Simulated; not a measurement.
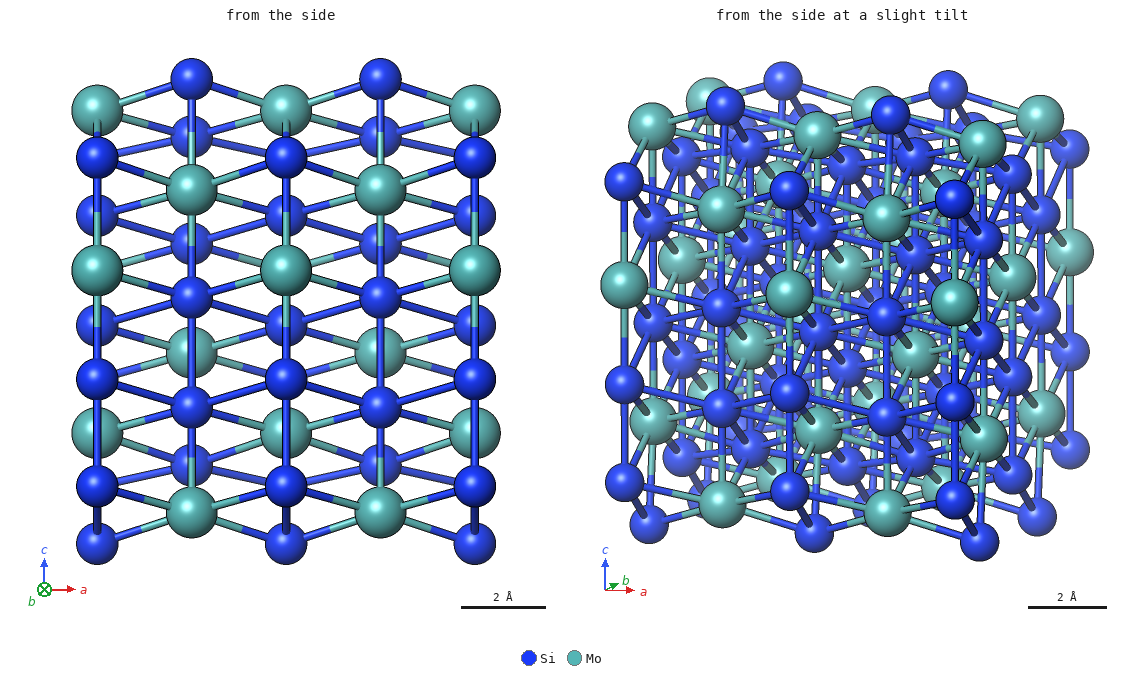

A ball-and-stick picture of a periodic slab, seen from the side and from the side at a slight tilt. The surface normal points up in side views; the vacuum is left out. 2×2 cells are drawn in the plane, with atoms at the edges repeated.

The cell holds 12 Si, 6 Mo. The slab was cut from bulk Si2Mo (I4/mmm).

What do the upper and lower surfaces expose?

The top face ends in Si, the bottom face in Si. The two faces are alike.

How far does the slab extend along the normal?

About 11 Å from the lowest to the highest atom.

Index the surface.

(1 1 2).

The calculation used DFT PBEsol, scalar-relativistic, plane waves, PAW, with plane waves up to 420 eV, the zone sampled with 8×8×1 points, Gaussian smearing of 0.1 eV, no spin polarisation.

Estimate the work function for the two faces.

4.76 eV on both faces.

Origin of the cell: a structure based on an entry of the Crystallography Open Database, from which, or from its relaxed cell, a slab was cut. The atoms were relaxed in a fixed cell with DFT PBEsol, scalar-relativistic, plane waves, PAW.

The PBEsol relaxation behind this (18 atoms in its input) took 15 min (wall time) on 2 threads of Arm Neoverse V1, with a peak memory of 1.4 GiB. Command: `dft run input.yaml --threads 2 --pin off --max-ram 5120MiB --backend cpu --events-out ev --progress --plain --runs-dir out`. The host was shared, and the program was a development build.
